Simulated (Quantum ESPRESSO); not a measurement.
## A series of single points on TiNi

System: TiNi (P2₁/m, 4 atoms in the cell).
Method: Kohn-Sham DFT of a periodic cell, LDA, GBRV 1.5 LDA, spin-polarised (Quantum ESPRESSO 7.5).

The 7 runs differ only in the geometry, by an even scaling of the cell at fixed fractional positions. The structure derives from an entry of the Crystallography Open Database.

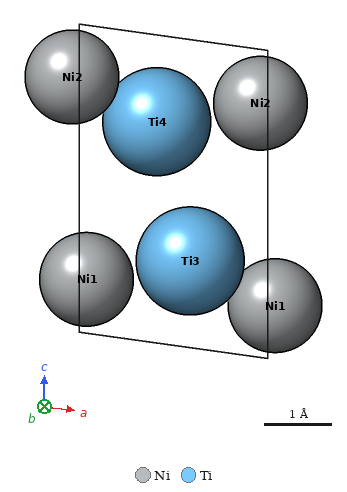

Figure 1. The structure of run 4 (spheres-only view of the cell of the calculation, along the b axis; atoms are numbered from 1 in the order of the input). An atom can appear more than once, as a periodic image.

## Input of run 4
```
&CONTROL
  calculation = 'scf'
  prefix = 'pwscf'
  outdir = './tmp'
  pseudo_dir = './pseudo'
  tstress = .true.
  disk_io = 'nowf'
/
&SYSTEM
  ibrav = 0
  nat = 4
  ntyp = 2
  ecutwfc = 45
  ecutrho = 360
  nbnd = 43
  occupations = 'smearing'
  smearing = 'fd'
  degauss = 0.00367493
  nspin = 2
  starting_magnetization(1) = 0.0556
  starting_magnetization(2) = 0.0833
/
&ELECTRONS
  conv_thr = 8d-10
  electron_maxstep = 120
  mixing_beta = 0.3
/
ATOMIC_SPECIES
Ni    58.6934 ni_lda_v1.4.uspp.F.UPF
Ti    47.8670 ti_lda_v1.4.uspp.F.UPF
CELL_PARAMETERS angstrom
   2.8837000000    0.0000000000    0.0000000000
   0.0000000000    4.1062000000    0.0000000000
  -0.6445746915    0.0000000000    4.6226773873
ATOMIC_POSITIONS crystal
Ni     0.0387000000    0.7500000000    0.1748000000
Ni     0.9613000000    0.2500000000    0.8252000000
Ti     0.5887000000    0.2500000000    0.2816000000
Ti     0.4113000000    0.7500000000    0.7184000000
K_POINTS automatic
6 5 4 0 0 0
```

Command:
```bash
OMP_NUM_THREADS=1 mpirun -n 2 pw.x -nk 2 -in pw.in > pw.out
```

Lattice vectors (Å) and fractional positions of run 4:
```
   2.883700    0.000000    0.000000
   0.000000    4.106200    0.000000
  -0.644575    0.000000    4.622677
Ni  0.038700  0.750000  0.174800
Ni  0.961300  0.250000  0.825200
Ti  0.588700  0.250000  0.281600
Ti  0.411300  0.750000  0.718400
```

Run 6 differs from it as follows:
```diff
-   2.8837000000    0.0000000000    0.0000000000
-   0.0000000000    4.1062000000    0.0000000000
-  -0.6445746915    0.0000000000    4.6226773873
+   2.9216477728    0.0000000000    0.0000000000
+   0.0000000000    4.1602351440    0.0000000000
+  -0.6530569102    0.0000000000    4.6835090658
```

## Results, with one run withheld

```tsv
run	volume per atom (Å³)	free energy per atom, from the lowest run given (meV)	pressure (GPa)
1	12.863	0.00	−1.31
2	13.137	5.17	−5.06
3	13.411	16.41	−8.39
4	13.684	33.03	−11.37
5	13.958	54.50	−14.05
6	14.232	?	?
7	14.505	109.88	−18.53
```

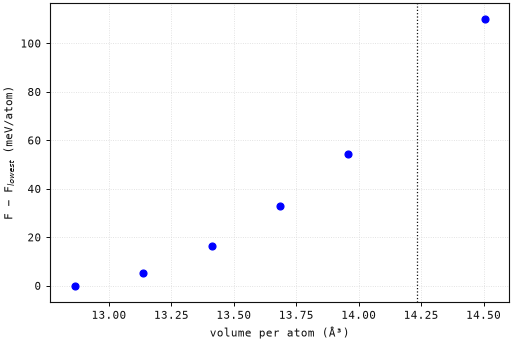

Figure 2. Free energy per atom of the runs given; the dotted line marks run 6.

Estimate the energy of run 6 from the others.

A cubic polynomial in V^(−2/3) (the Birch–Murnaghan form), fitted to the 6 runs given, misses them by at most 0.01 meV per atom. With x = V^(−2/3) − 0.17572 Å⁻², it reads F = 25.837 − 7279.4 x + 5.0426e+05 x² + 4.6252e+05 x³ (meV per atom). At run 6 it gives 80.32 meV per atom, and the run itself gives 80.27. The slope of the fit gives a pressure −dF/dV of −16.27 GPa there, and the run prints −16.40 GPa. The two needn't agree exactly: the fit is approximate, and the printed stress carries an error of its own. The fit has no minimum inside this range.

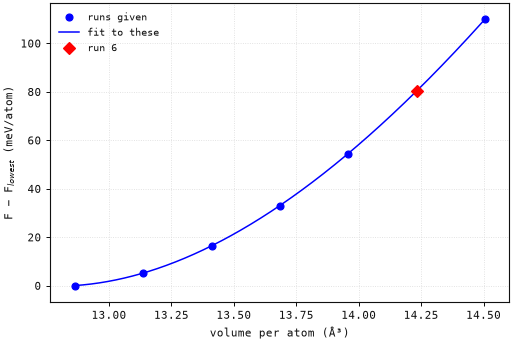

Figure 3. The fit and the withheld run.

## Some lines of the output (run 6)
```
[...]
     total energy              =    -924.98220615 Ry
     total energy              =    -924.98264677 Ry
     total energy              =    -924.98271848 Ry
     total energy              =    -924.98274083 Ry
     total energy              =    -924.98271885 Ry
     total energy              =    -924.98273152 Ry
     total energy              =    -924.98273389 Ry
     total energy              =    -924.98273412 Ry
     total energy              =    -924.98273417 Ry
     the Fermi energy is    14.6634 ev
!    total energy              =    -924.98273417 Ry
     The total energy is F=E-TS. E is the sum of the following terms:
     Computing stress (Cartesian axis) and pressure
          total   stress  (Ry/bohr**3)                   (kbar)     P=     -164.02
```

Notes on the run: negative rho. Points of doubt noted for this run: coarse mesh.

Time and hardware: 7 timed runs behind this (LDA single point; inputs of 4 atoms) needed 3.8 to 4.2 min of wall time each (median 4 min), on 2 MPI ranks of Intel Xeon at 2.5 GHz (Skylake/Cascade Lake). The hosts were shared, so the times are rough.
